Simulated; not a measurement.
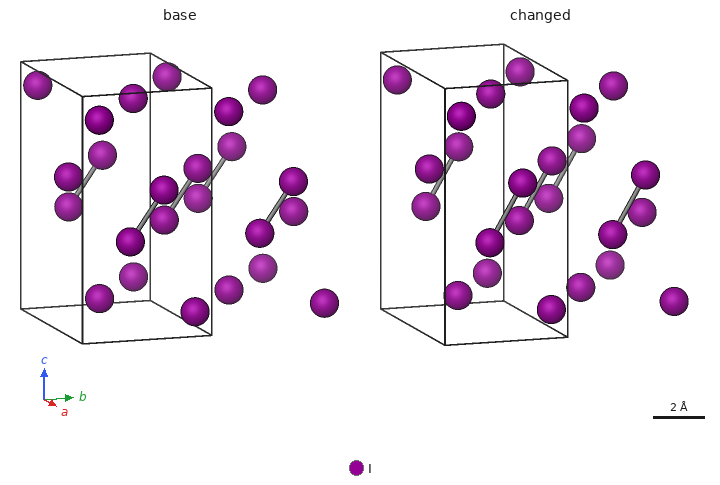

Left: a symmetric starting cell of I (made from another compound by putting I in place of Cl). Right: the same structure after one change, at the same scale. A ball-and-stick model of the conventional cell (2 times the calculation's cell), repeated 1 × 2 × 1 with one cell outlined, seen slightly off an axis. Lengths and directions refer to the drawn axes.

The calculation used DFT PBEsol, scalar-relativistic, plane waves, PAW. (plane-wave cutoff 420 eV; k-point mesh 6 × 6 × 4; occupations gaussian; smearing width 0.02 eV; no spin polarisation)

What was changed?

The cell is strained by +4.0 % along a, +3.8 % along c, −5.1 % along b (volume +2.4 %) and atoms are displaced by 0.13 Å relative to the cell. No relaxation follows. The starting cell wasn't computed here and needn't be at equilibrium, so the pressure needn't be due to the change alone.

How do the computed properties respond?

The pressure is −1.3 GPa (not all of it need come from the change, since the unchanged cell can be under pressure at this level too). The principal stresses (compression positive) are −0.4 GPa along a, −1.5 GPa along b, −2.0 GPa along c. The largest forces, 0.18 eV/Å, act on 4 I atoms of the calculation's cell. The forces point along the displacements, not back (cosine 0.98). Among the bonded contacts that change: I–I 2.461 → 2.716 Å. The space group stays Cmce (No. 64).

The PBEsol single point behind this (4 atoms in its input) took 27 s (wall time) on one thread (processor not recorded). Command: `dft run input.yaml --threads 1 --pin off --max-ram 1331MiB --backend cpu --events-out ev --progress --plain --runs-dir out`. The program was a development build.
